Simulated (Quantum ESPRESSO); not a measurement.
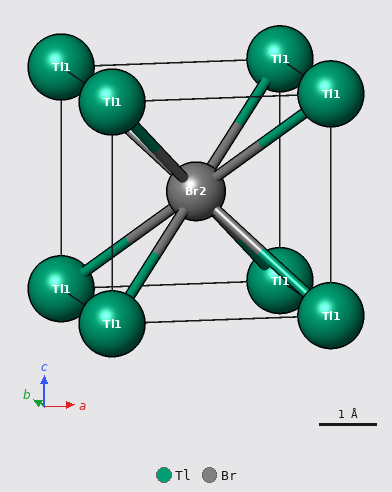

Figure 1. The input geometry (ball-and-stick view of the cell of the calculation, seen slightly off an axis; atoms are numbered from 1 in the order of the input).

**Electronic-structure run, with input and output: TlBr**

System: TlBr (Pm-3m, 2 atoms in the cell).
Method: Kohn-Sham DFT of a periodic cell, PBEsol, PseudoDojo 0.4.1 SR PBEsol standard, no spin polarisation (Quantum ESPRESSO 7.5).

The structure derives from an entry of the Crystallography Open Database.

**Input**
```
&CONTROL
  calculation = 'scf'
  prefix = 'pwscf'
  outdir = './tmp'
  pseudo_dir = './pseudo'
  tprnfor = .true.
  tstress = .true.
  disk_io = 'low'
/
&SYSTEM
  ibrav = 0
  A = 3.98
  nat = 2
  ntyp = 2
  ecutwfc = 62
  nbnd = 16
  occupations = 'smearing'
  smearing = 'fd'
  degauss = 0.00367493
/
&ELECTRONS
  conv_thr = 4d-10
  electron_maxstep = 120
  mixing_beta = 0.5
/
ATOMIC_SPECIES
Tl   204.3800 Tl.upf
Br    79.9040 Br.upf
CELL_PARAMETERS alat
   1.0000000000    0.0000000000    0.0000000000
   0.0000000000    1.0000000000    0.0000000000
   0.0000000000    0.0000000000    1.0000000000
ATOMIC_POSITIONS alat
Tl     0.0000000000    0.0000000000    0.0000000000
Br     0.5000000000    0.5000000000    0.5000000000
K_POINTS automatic
7 7 7 0 0 0
```

**File bands.in**
```
&CONTROL
  calculation = 'bands'
  prefix = 'pwscf'
  outdir = './tmp'
  pseudo_dir = './pseudo'
  disk_io = 'low'
  verbosity = 'high'
/
&SYSTEM
  ibrav = 0
  A = 3.98
  nat = 2
  ntyp = 2
  ecutwfc = 62
  nbnd = 16
  occupations = 'smearing'
  smearing = 'fd'
  degauss = 0.00367493
/
&ELECTRONS
  conv_thr = 1d-08
  electron_maxstep = 120
  mixing_beta = 0.5
  diago_full_acc = .true.
/
ATOMIC_SPECIES
Tl   204.3800 Tl.upf
Br    79.9040 Br.upf
CELL_PARAMETERS alat
   1.0000000000    0.0000000000    0.0000000000
   0.0000000000    1.0000000000    0.0000000000
   0.0000000000    0.0000000000    1.0000000000
ATOMIC_POSITIONS alat
Tl     0.0000000000    0.0000000000    0.0000000000
Br     0.5000000000    0.5000000000    0.5000000000
K_POINTS crystal
60
 0.0000000000  0.0000000000  0.0000000000 1
 0.0000000000  0.0714285714  0.0000000000 1
 0.0000000000  0.1428571429  0.0000000000 1
 0.0000000000  0.2142857143  0.0000000000 1
 0.0000000000  0.2857142857  0.0000000000 1
 0.0000000000  0.3571428571  0.0000000000 1
 0.0000000000  0.4285714286  0.0000000000 1
 0.0000000000  0.5000000000  0.0000000000 1
 0.0714285714  0.5000000000  0.0000000000 1
 0.1428571429  0.5000000000  0.0000000000 1
 0.2142857143  0.5000000000  0.0000000000 1
 0.2857142857  0.5000000000  0.0000000000 1
 0.3571428571  0.5000000000  0.0000000000 1
 0.4285714286  0.5000000000  0.0000000000 1
 0.5000000000  0.5000000000  0.0000000000 1
 0.4545454545  0.4545454545  0.0000000000 1
 0.4090909091  0.4090909091  0.0000000000 1
 0.3636363636  0.3636363636  0.0000000000 1
 0.3181818182  0.3181818182  0.0000000000 1
 0.2727272727  0.2727272727  0.0000000000 1
 0.2272727273  0.2272727273  0.0000000000 1
 0.1818181818  0.1818181818  0.0000000000 1
 0.1363636364  0.1363636364  0.0000000000 1
 0.0909090909  0.0909090909  0.0000000000 1
 0.0454545455  0.0454545455  0.0000000000 1
 0.0000000000  0.0000000000  0.0000000000 1
 0.0357142857  0.0357142857  0.0357142857 1
 0.0714285714  0.0714285714  0.0714285714 1
 0.1071428571  0.1071428571  0.1071428571 1
 0.1428571429  0.1428571429  0.1428571429 1
 0.1785714286  0.1785714286  0.1785714286 1
 0.2142857143  0.2142857143  0.2142857143 1
 0.2500000000  0.2500000000  0.2500000000 1
 0.2857142857  0.2857142857  0.2857142857 1
 0.3214285714  0.3214285714  0.3214285714 1
 0.3571428571  0.3571428571  0.3571428571 1
 0.3928571429  0.3928571429  0.3928571429 1
 0.4285714286  0.4285714286  0.4285714286 1
 0.4642857143  0.4642857143  0.4642857143 1
 0.5000000000  0.5000000000  0.5000000000 1
 0.4545454545  0.5000000000  0.4545454545 1
 0.4090909091  0.5000000000  0.4090909091 1
 0.3636363636  0.5000000000  0.3636363636 1
 0.3181818182  0.5000000000  0.3181818182 1
 0.2727272727  0.5000000000  0.2727272727 1
 0.2272727273  0.5000000000  0.2272727273 1
 0.1818181818  0.5000000000  0.1818181818 1
 0.1363636364  0.5000000000  0.1363636364 1
 0.0909090909  0.5000000000  0.0909090909 1
 0.0454545455  0.5000000000  0.0454545455 1
 0.0000000000  0.5000000000  0.0000000000 1
 0.5000000000  0.5000000000  0.0000000000 1
 0.5000000000  0.5000000000  0.0625000000 1
 0.5000000000  0.5000000000  0.1250000000 1
 0.5000000000  0.5000000000  0.1875000000 1
 0.5000000000  0.5000000000  0.2500000000 1
 0.5000000000  0.5000000000  0.3125000000 1
 0.5000000000  0.5000000000  0.3750000000 1
 0.5000000000  0.5000000000  0.4375000000 1
 0.5000000000  0.5000000000  0.5000000000 1
```

Run on 1 thread of Intel Xeon @ 2.90GHz (Ice Lake), 16 GiB of memory available, shared host.

Command:
```bash
OMP_NUM_THREADS=1 pw.x -in pw.in > pw.out
OMP_NUM_THREADS=1 pw.x -in bands.in > bands.out
```

**Log**
```
This program is part of the open-source Quantum ESPRESSO suite
     for quantum simulation of materials; please cite
         "P. Giannozzi et al., J. Phys.:Condens. Matter 21 395502 (2009);
         "P. Giannozzi et al., J. Phys.:Condens. Matter 29 465901 (2017);
         "P. Giannozzi et al., J. Chem. Phys. 152 154105 (2020);
          URL
     in publications or presentations arising from this work. More details at

     Message from routine setup:
     using ibrav=0 with symmetry is DISCOURAGED, use correct ibrav instead

     G-vector sticks info
     --------------------
     sticks:   dense  smooth     PW     G-vecs:    dense   smooth      PW
     Sum        1109    1109    325                28113    28113    4385

     Using Slab Decomposition

     bravais-lattice index     =            0
     lattice parameter (alat)  =       7.5211  a.u.
     unit-cell volume          =     425.4473 (a.u.)^3
     number of atoms/cell      =            2
     number of atomic types    =            2
     number of electrons       =        20.00
     number of Kohn-Sham states=           16
     kinetic-energy cutoff     =      62.0000  Ry
     charge density cutoff     =     248.0000  Ry
     scf convergence threshold =      4.0E-10
     mixing beta               =       0.5000
     number of iterations used =            8  plain     mixing
     Exchange-correlation= PBESOL
                           (   1   4  10   8   0   0   0)

     celldm(1)=   7.521110  celldm(2)=   0.000000  celldm(3)=   0.000000
     celldm(4)=   0.000000  celldm(5)=   0.000000  celldm(6)=   0.000000

     crystal axes: (cart. coord. in units of alat)
               a(1) = (   1.000000   0.000000   0.000000 )
               a(2) = (   0.000000   1.000000   0.000000 )
               a(3) = (   0.000000   0.000000   1.000000 )

     reciprocal axes: (cart. coord. in units 2 pi/alat)
               b(1) = (  1.000000  0.000000  0.000000 )
               b(2) = (  0.000000  1.000000  0.000000 )
               b(3) = (  0.000000  0.000000  1.000000 )

     PseudoPot. # 1 for Tl read from file:
     Tl.upf
     Pseudo is Norm-conserving + core correction, Zval = 13.0
     Generated using ONCVPSP code by D. R. Hamann
     Using radial grid of 2008 points,  6 beta functions with:
                l(1) =   0
                l(2) =   0
                l(3) =   1
                l(4) =   1
                l(5) =   2
                l(6) =   2

     PseudoPot. # 2 for Br read from file:
     Br.upf
     Pseudo is Norm-conserving + core correction, Zval =  7.0
     Generated using ONCVPSP code by D. R. Hamann
     Using radial grid of 1098 points,  6 beta functions with:
                l(1) =   0
                l(2) =   0
                l(3) =   1
                l(4) =   1
                l(5) =   2
                l(6) =   2

     atomic species   valence    mass     pseudopotential
     Tl               13.00   204.38000     Tl( 1.00)
     Br                7.00    79.90400     Br( 1.00)

     48 Sym. Ops., with inversion, found

   Cartesian axes

     site n.     atom                  positions (alat units)
         1        Tl     tau(   1) = (   0.0000000   0.0000000   0.0000000  )
         2        Br     tau(   2) = (   0.5000000   0.5000000   0.5000000  )

     number of k points=    20  Fermi-Dirac smearing, width (Ry)=  0.0037
                       cart. coord. in units 2pi/alat
        k(    1) = (   0.0000000   0.0000000   0.0000000), wk =   0.0058309
        k(    2) = (   0.0000000   0.0000000   0.1428571), wk =   0.0349854
        k(    3) = (   0.0000000   0.0000000   0.2857143), wk =   0.0349854
        k(    4) = (   0.0000000   0.0000000   0.4285714), wk =   0.0349854
        k(    5) = (   0.0000000   0.1428571   0.1428571), wk =   0.0699708
        k(    6) = (   0.0000000   0.1428571   0.2857143), wk =   0.1399417
        k(    7) = (   0.0000000   0.1428571   0.4285714), wk =   0.1399417
        k(    8) = (   0.0000000   0.2857143   0.2857143), wk =   0.0699708
        k(    9) = (   0.0000000   0.2857143   0.4285714), wk =   0.1399417
        k(   10) = (   0.0000000   0.4285714   0.4285714), wk =   0.0699708
        k(   11) = (   0.1428571   0.1428571   0.1428571), wk =   0.0466472
        k(   12) = (   0.1428571   0.1428571   0.2857143), wk =   0.1399417
        k(   13) = (   0.1428571   0.1428571   0.4285714), wk =   0.1399417
        k(   14) = (   0.1428571   0.2857143   0.2857143), wk =   0.1399417
        k(   15) = (   0.1428571   0.2857143   0.4285714), wk =   0.2798834
        k(   16) = (   0.1428571   0.4285714   0.4285714), wk =   0.1399417
        k(   17) = (   0.2857143   0.2857143   0.2857143), wk =   0.0466472
        k(   18) = (   0.2857143   0.2857143   0.4285714), wk =   0.1399417
        k(   19) = (   0.2857143   0.4285714   0.4285714), wk =   0.1399417
        k(   20) = (   0.4285714   0.4285714   0.4285714), wk =   0.0466472

     Dense  grid:    28113 G-vectors     FFT dimensions: (  40,  40,  40)

     Initial potential from superposition of free atoms

     starting charge      19.9955, renormalised to      20.0000
     Starting wfcs are   13 randomized atomic wfcs +    3 random wfcs

     Self-consistent Calculation

     iteration #  1     ecut=    62.00 Ry     beta= 0.50
     Davidson diagonalization with overlap
     ethr =  1.00E-02,  avg # of iterations =  4.9

     Threshold (ethr) on eigenvalues was too large:
     Diagonalizing with lowered threshold

     Davidson diagonalization with overlap
     ethr =  2.50E-04,  avg # of iterations =  2.4

     total energy              =    -152.91209236 Ry
     estimated scf accuracy    <       0.04919567 Ry

     iteration #  2     ecut=    62.00 Ry     beta= 0.50
     Davidson diagonalization with overlap
     ethr =  2.46E-04,  avg # of iterations =  2.5

     total energy              =    -152.92444117 Ry
     estimated scf accuracy    <       0.00347404 Ry

     iteration #  3     ecut=    62.00 Ry     beta= 0.50
     Davidson diagonalization with overlap
     ethr =  1.74E-05,  avg # of iterations =  3.1

     total energy              =    -152.92482527 Ry
     estimated scf accuracy    <       0.00045119 Ry

     iteration #  4     ecut=    62.00 Ry     beta= 0.50
     Davidson diagonalization with overlap
     ethr =  2.26E-06,  avg # of iterations =  3.5

     total energy              =    -152.92486486 Ry
     estimated scf accuracy    <       0.00000997 Ry

     iteration #  5     ecut=    62.00 Ry     beta= 0.50
     Davidson diagonalization with overlap
     ethr =  4.98E-08,  avg # of iterations =  2.0

     total energy              =    -152.92486508 Ry
     estimated scf accuracy    <       0.00000339 Ry

     iteration #  6     ecut=    62.00 Ry     beta= 0.50
     Davidson diagonalization with overlap
     ethr =  1.69E-08,  avg # of iterations =  2.0

     total energy              =    -152.92486559 Ry
     estimated scf accuracy    <       0.00000222 Ry

     iteration #  7     ecut=    62.00 Ry     beta= 0.50
     Davidson diagonalization with overlap
     ethr =  1.11E-08,  avg # of iterations =  2.0

     total energy              =    -152.92486575 Ry
     estimated scf accuracy    <       0.00000012 Ry

     iteration #  8     ecut=    62.00 Ry     beta= 0.50
     Davidson diagonalization with overlap
     ethr =  6.24E-10,  avg # of iterations =  2.0

     End of self-consistent calculation

          k = 0.0000 0.0000 0.0000 (  3431 PWs)   bands (ev):

    -8.5651  -4.8618  -4.8618  -4.6826  -4.6826  -4.6826   0.4806   3.8810
     3.8810   3.8810  12.0674  12.0674  12.3611  12.3611  12.3611  16.1882

          k = 0.0000 0.0000 0.1429 (  3531 PWs)   bands (ev):

    -8.5224  -4.8598  -4.8365  -4.6944  -4.6944  -4.6815   0.3098   3.9685
     3.9685   3.9880  10.6294  12.0797  12.0797  12.1969  13.3422  17.2945

          k = 0.0000 0.0000 0.2857 (  3507 PWs)   bands (ev):

    -8.4224  -4.8552  -4.7813  -4.7206  -4.7206  -4.6792  -0.0662   4.1784
     4.1784   4.3779   8.7167  11.4550  11.4550  12.5619  15.1683  16.7532

          k = 0.0000 0.0000 0.4286 (  3498 PWs)   bands (ev):

    -8.3380  -4.8516  -4.7414  -4.7414  -4.7391  -4.6773  -0.3574   4.3629
     4.3629   5.0166   7.2108  10.9635  10.9635  13.0087  15.6141  17.5027

          k = 0.0000 0.1429 0.1429 (  3525 PWs)   bands (ev):

    -8.4831  -4.8465  -4.8218  -4.7028  -4.6949  -4.6909   0.2372   3.5173
     4.0449   4.4886  10.1638  11.0925  11.9232  12.8284  14.1178  16.6381

          k = 0.0000 0.1429 0.2857 (  3522 PWs)   bands (ev):

    -8.3918  -4.8380  -4.7689  -4.7206  -4.7184  -4.6894   0.0218   3.4199
     4.2263   4.8243   8.6799  10.8581  11.5195  13.2203  15.5499  16.4810

          k = 0.0000 0.1429 0.4286 (  3504 PWs)   bands (ev):

    -8.3153  -4.8336  -4.7383  -4.7342  -4.7250  -4.6869  -0.1898   3.6900
     4.3834   4.8284   7.7352  10.5984  11.1600  13.4164  16.3238  17.4156

          k = 0.0000 0.2857 0.2857 (  3507 PWs)   bands (ev):

    -8.3216  -4.8150  -4.7257  -4.7185  -4.7158  -4.7097   0.2058   2.7988
     4.3373   4.6254   8.6147  10.4199  11.6379  13.8998  15.5922  16.2657

          k = 0.0000 0.2857 0.4286 (  3514 PWs)   bands (ev):

    -8.2636  -4.8052  -4.7312  -4.7143  -4.7083  -4.6832   0.2985   2.7774
     3.9319   4.4301   8.7516  10.1980  11.6893  13.7402  16.0480  16.2308

          k = 0.0000 0.4286 0.4286 (  3498 PWs)   bands (ev):

    -8.2215  -4.7911  -4.7260  -4.7249  -4.6953  -4.6414   0.9614   2.2896
     2.8407   4.4685   9.6319  10.0448  12.2773  13.0844  15.5922  15.6891

          k = 0.1429 0.1429 0.1429 (  3524 PWs)   bands (ev):

    -8.4465  -4.8199  -4.8199  -4.7037  -4.7037  -4.6977   0.2163   3.6191
     3.6191   4.8126  10.1507  10.8935  10.8935  13.8922  13.8922  17.5066

          k = 0.1429 0.1429 0.2857 (  3530 PWs)   bands (ev):

    -8.3616  -4.8156  -4.7617  -4.7322  -4.7102  -4.6979   0.1145   3.3509
     3.8675   4.9210   8.9539  10.3462  11.1472  13.7304  15.4952  16.5589

          k = 0.1429 0.1429 0.4286 (  3495 PWs)   bands (ev):

    -8.2908  -4.8118  -4.7551  -4.7186  -4.7130  -4.6969  -0.0226   3.5317
     4.0923   4.6343   8.1821   9.8485  11.5300  13.8253  15.8984  16.7662

          k = 0.1429 0.2857 0.2857 (  3511 PWs)   bands (ev):

    -8.2922  -4.7864  -4.7423  -4.7302  -4.7192  -4.6988   0.3239   2.9297
     3.9043   4.5856   8.9572   9.9806  10.7850  14.3430  15.6461  16.5969

          k = 0.1429 0.2857 0.4286 (  3492 PWs)   bands (ev):

    -8.2348  -4.7768  -4.7587  -4.7252  -4.7026  -4.6801   0.4627   2.8739
     3.9084   4.0880   8.8228   9.4114  11.3551  14.1667  15.6471  15.9397

          k = 0.1429 0.4286 0.4286 (  3510 PWs)   bands (ev):

    -8.1890  -4.7610  -4.7491  -4.7428  -4.7069  -4.6406   1.1183   2.4416
     2.9431   4.1741   9.1550   9.4596  11.0068  13.6392  15.9760  16.1453

          k = 0.2857 0.2857 0.2857 (  3512 PWs)   bands (ev):

    -8.2245  -4.7609  -4.7609  -4.7195  -4.7195  -4.6993   0.6332   3.2601
     3.2601   4.2543   9.0592   9.0592  10.1589  15.4891  15.5140  15.5140

          k = 0.2857 0.2857 0.4286 (  3502 PWs)   bands (ev):

    -8.1684  -4.7869  -4.7585  -4.7177  -4.7150  -4.6687   0.9345   3.0089
     3.5786   3.7022   8.3422   8.6978  10.2907  15.0111  15.6254  16.3637

          k = 0.2857 0.4286 0.4286 (  3494 PWs)   bands (ev):

    -8.1134  -4.7911  -4.7822  -4.7464  -4.6923  -4.6389   1.5598   2.8342
     3.1543   3.6141   8.0929   8.3304   9.2653  15.2061  16.7283  16.8998

          k = 0.4286 0.4286 0.4286 (  3518 PWs)   bands (ev):

    -8.0499  -4.8130  -4.8130  -4.7920  -4.6377  -4.6377   2.1084   3.2008
     3.2313   3.2313   7.4742   7.4742   7.9982  16.9137  17.4089  17.4089

     the Fermi energy is     6.1627 ev

!    total energy              =    -152.92486578 Ry
     estimated scf accuracy    <          1.6E-10 Ry
     smearing contrib. (-TS)   =      -0.00000000 Ry
     internal energy E=F+TS    =    -152.92486578 Ry

     The total energy is F=E-TS. E is the sum of the following terms:
     one-electron contribution =     -30.99445731 Ry
     hartree contribution      =      27.97698309 Ry
     xc contribution           =     -48.26239506 Ry
     ewald contribution        =    -101.64499650 Ry

     convergence has been achieved in   8 iterations

     Forces acting on atoms (cartesian axes, Ry/au):

     atom    1 type  1   force =     0.00000000    0.00000000    0.00000000
     atom    2 type  2   force =     0.00000000    0.00000000    0.00000000

     Total force =     0.000000     Total SCF correction =     0.000000

     Computing stress (Cartesian axis) and pressure

          total   stress  (Ry/bohr**3)                   (kbar)     P=      -12.12
  -0.00008237   0.00000000   0.00000000          -12.12        0.00        0.00
   0.00000000  -0.00008237   0.00000000            0.00      -12.12        0.00
   0.00000000   0.00000000  -0.00008237            0.00        0.00      -12.12

=------------------------------------------------------------------------------=
   JOB DONE.
=------------------------------------------------------------------------------=
```

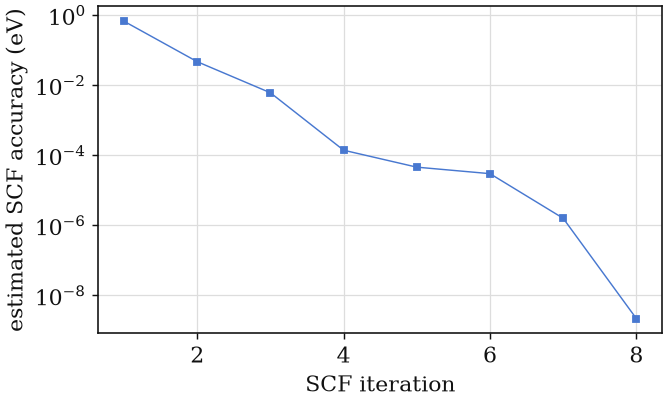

Figure 2. Convergence of the self-consistent field: estimated SCF accuracy against the iteration. The field takes 8 iterations in all.

**Summary**

| quantity | value |
| --- | --- |
| outcome | converged |
| space group (tolerance 0.01 Å) | Pm-3m (221) |
| electrons treated | 20 |
| free energy | −2080.6488 eV |
| Fermi energy of the self-consistent step | 6.163 eV |
| gap on the k-point mesh | 2.19 eV |
| gap on the band path | 1.74 eV |
| pressure | −1.21 GPa |
| largest force (length of the vector) | under 0.001 eV/Å |
| wall time | 27 s |
| peak memory | 0.09 GiB |

**Remarks**

Spin–orbit coupling is left out, which matters for Tl.
